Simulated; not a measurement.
```xyz
5
Lattice="4.2624 0.0000 0.0000 -2.1312 3.6914 0.0000 0.0000 0.0000 7.1050" Properties=species:S:1:pos:R:3 pbc="T T T"
Eu    0.0000    0.0000    0.0000
Ge    2.1312    1.2304    5.2364
Ge    0.0000    2.4609    1.8686
Al    2.1312    1.2304    2.6140
Al    0.0000    2.4609    4.4910
```

Space group P-3m1; no Hubbard U on the f states and no spin–orbit coupling; spin-polarised.

Computed with Kohn-Sham DFT of a periodic cell, PBE, built-in PAW.

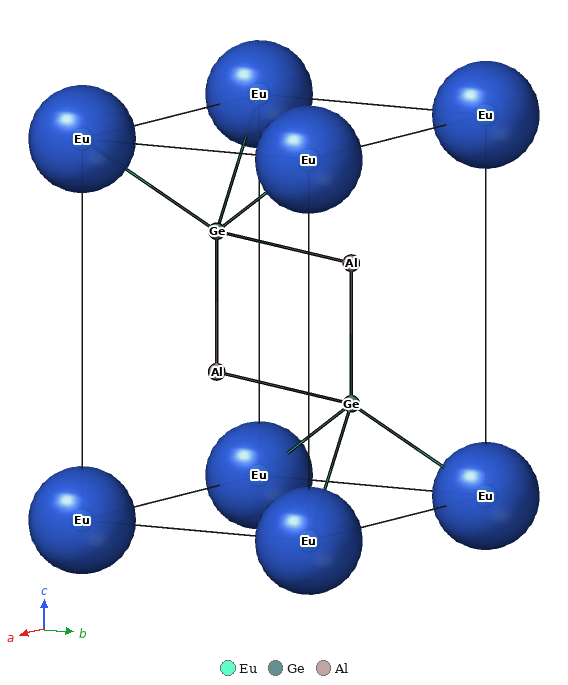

EuAl2Ge2. Isosurface of the magnetisation density (up minus down) at +0.15 e/Å³ (blue), seen at an oblique angle. Sticks mark near contacts.

Core electrons are frozen (PAW), and the valence fields are smoothed inside the atomic spheres.

Which atoms carry the moments, and with what signs?

The largest spin moments sit on Eu: +6.7 μB in one cell of 5 atoms: parallel main moments, as the calculation's own cell holds one site of this kind. The cell of the calculation (5 atoms) carries 6.8 μB of net spin moment.

Timing: the PBE cell relaxation behind this (5 atoms in its input) needed 56 s of wall time on 2 threads of Arm Neoverse V1, with a peak memory of 0.53 GiB. The host was shared with other jobs. The program was a development build.
